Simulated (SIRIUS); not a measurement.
**A series of single points on Ag**

System: Ag (Fm-3m, 1 atom in the cell).
Method: Kohn-Sham DFT of a periodic cell, PBEsol, dojo-sr-pbesol-0.4.1-standard, no spin polarisation (SIRIUS 7.12.0).

The 7 runs differ only in the geometry, by an even scaling of the cell at fixed fractional positions. The structure derives from an entry of the Crystallography Open Database.

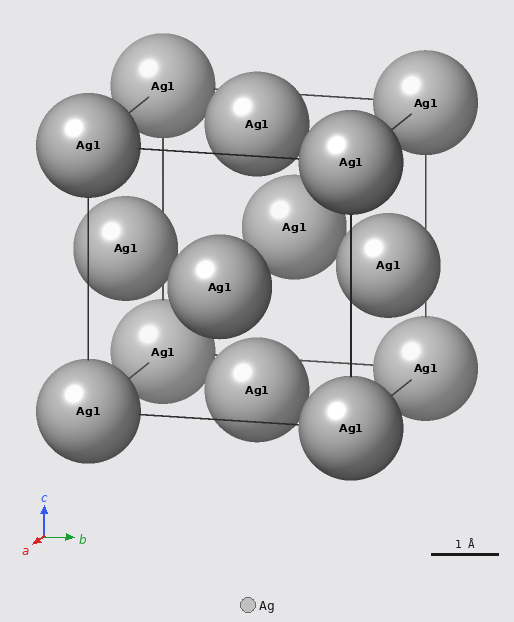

Figure 1. The structure of run 4 (spheres-only view of the cell 4 times as large as that of the calculation, set on its symmetry axes, seen slightly off an axis; atoms are numbered from 1 in the order of the input). An atom can appear more than once, as a periodic image.

## Input of run 4
```
{
  "control": {
    "processing_unit": "cpu",
    "verbosity": 2,
    "num_bands_to_print": 17,
    "print_forces": true,
    "print_stress": true
  },
  "parameters": {
    "electronic_structure_method": "pseudopotential",
    "xc_functionals": ["XC_GGA_X_PBE_SOL", "XC_GGA_C_PBE_SOL"],
    "gk_cutoff": 9.1,
    "pw_cutoff": 18.2,
    "ngridk": [11, 11, 11],
    "shiftk": [0, 0, 0],
    "smearing": "fermi_dirac",
    "smearing_width": 0.0018374661,
    "num_bands": 17,
    "num_mag_dims": 0,
    "num_dft_iter": 100,
    "energy_tol": 1e-08,
    "density_tol": 1e-06
  },
  "iterative_solver": {
    "type": "davidson",
    "min_tolerance": 1e-10
  },
  "mixer": {
    "type": "anderson",
    "beta": 0.7,
    "max_history": 8
  },
  "settings": {
    "tol_ne": 1e-10,
    "pseudo_grid_cutoff": 6.5
  },
  "unit_cell": {
    "lattice_vectors": [
      [0.0, 0.707106781187, 0.707106781187],
      [0.707106781187, 0.0, 0.707106781187],
      [0.707106781187, 0.707106781187, 0.0]
    ],
    "lattice_vectors_scale": 5.4592009917,
    "atom_coordinate_units": "lattice",
    "atom_types": ["Ag"],
    "atom_files": {
      "Ag": "Ag.json"
    },
    "atoms": {
      "Ag": [
        [0.0, 0.0, 0.0]
      ]
    }
  }
}
```

Command:
```bash
upf_to_json Ag.upf
OMP_NUM_THREADS=1 sirius.scf --input=sirius.json --output=out.json --task=0
```

Lattice vectors (Å) and fractional positions of run 4:
```
   0.000000    2.042750    2.042750
   2.042750    0.000000    2.042750
   2.042750    2.042750    0.000000
Ag  0.000000  0.000000  0.000000
```

Run 6 has the same physical settings and fractional positions; its lattice vectors (Å) are:
```
   0.000000    2.069631    2.069631
   2.069631    0.000000    2.069631
   2.069631    2.069631    0.000000
```

## Results, with one run withheld

| run | volume per atom (Å³) | free energy per atom, from the lowest run given (meV) | pressure (GPa) |
| --- | --- | --- | --- |
| 1 | 16.025 | 8.27 | 4.67 |
| 2 | 16.366 | 1.23 | 1.73 |
| 3 | 16.707 | 0.00 | −0.82 |
| 4 | 17.048 | 3.87 | −3.04 |
| 5 | 17.389 | 12.13 | −4.95 |
| 6 | 17.730 | ? | ? |
| 7 | 18.071 | 39.48 | −8.01 |

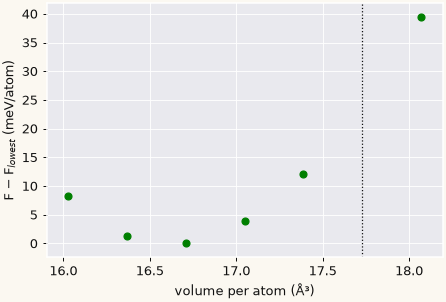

Figure 2. Free energy per atom of the runs given; the dotted line marks run 6.

Estimate the energy of run 6 from the others.

A cubic polynomial in V^(−2/3) (the Birch–Murnaghan form), fitted to the 6 runs given, misses them by at most 0.01 meV per atom. With x = V^(−2/3) − 0.15177 Å⁻², it reads F = 1.7834 − 2145.9 x + 5.7514e+05 x² + 3.8341e+06 x³ (meV per atom). At run 6 it gives 24.17 meV per atom, and the run itself gives 24.18. The slope of the fit gives a pressure −dF/dV of −6.47 GPa there, and the run prints −6.60 GPa. The two needn't agree exactly: the fit is approximate, and the printed stress carries an error of its own. The fit has its minimum at 16.611 Å³ per atom, where V d²F/dV² gives 121 GPa: the bulk modulus at this level, since symmetry fixes the shape and the positions.

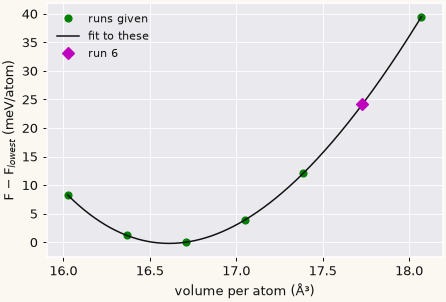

Figure 3. The fit and the withheld run.

## Some lines of the output (run 6)
```
[...]
[find] Total energy                   :    -154.89743334 (Ha),    -309.79486668 (Ry)
[find] Free energy (E-TS)             :    -154.89755606 (Ha),    -309.79511212 (Ry)
[find] Efermi                         :       0.60979241
[find] Total energy                   :    -154.89743365 (Ha),    -309.79486731 (Ry)
[find] Free energy (E-TS)             :    -154.89755616 (Ha),    -309.79511233 (Ry)
[find] Efermi                         :       0.60981531
[find] Total energy                   :    -154.89743368 (Ha),    -309.79486736 (Ry)
[find] Efermi                         :       0.60981850
[find] Efermi                         :       0.60981839
[find] Total energy                   :    -154.89743367 (Ha),    -309.79486735 (Ry)
[find] Efermi                         :       0.60981752
[find] Efermi                         :       0.60981768
[find] Total energy                   :    -154.89743368 (Ha),    -309.79486735 (Ry)
[find] Efermi                         :       0.60981778
```

Timing: 7 timed runs behind this (PBEsol single point) took 18 to 22 s of wall time each (median 21 s), on one thread of Intel Xeon Platinum 8488C (Sapphire Rapids). The hosts were shared with other jobs.
